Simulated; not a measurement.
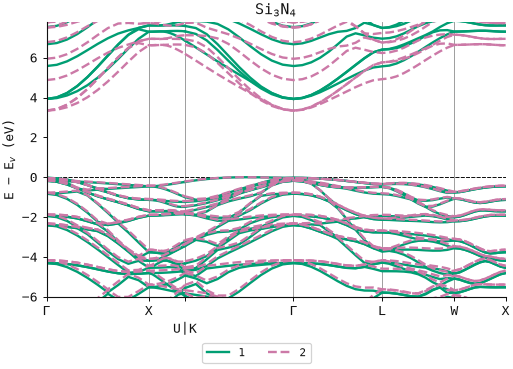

Band structures of Si$_{3}$N$_{4}$, space group Fd-3m, 14 atoms in the cell, by two methods on the same cell. Each is counted from its own valence-band top.

Which curve is which? The methods: PBE, r2SCAN.

Answer. 1 is r2SCAN; 2 is PBE. r2SCAN gives a gap of 3.93 eV along the path and PBE gives a gap of 3.34 eV along the path.

Settings. r2SCAN: DFT r2SCAN, scalar-relativistic, plane waves, PAW, no spin polarisation, 6×6×6 k mesh, 500 eV cutoff, Gaussian smearing of 0.02 eV. PBE: DFT PBE, scalar-relativistic, plane waves, PAW, no spin polarisation, 6×6×6 k mesh, 420 eV cutoff.

Of two timed runs behind this, the shorter took 18 s of wall time and the longer 27 s, on 4 threads of Intel Xeon at 2.5 GHz (Skylake/Cascade Lake). Shared hosts; development build.
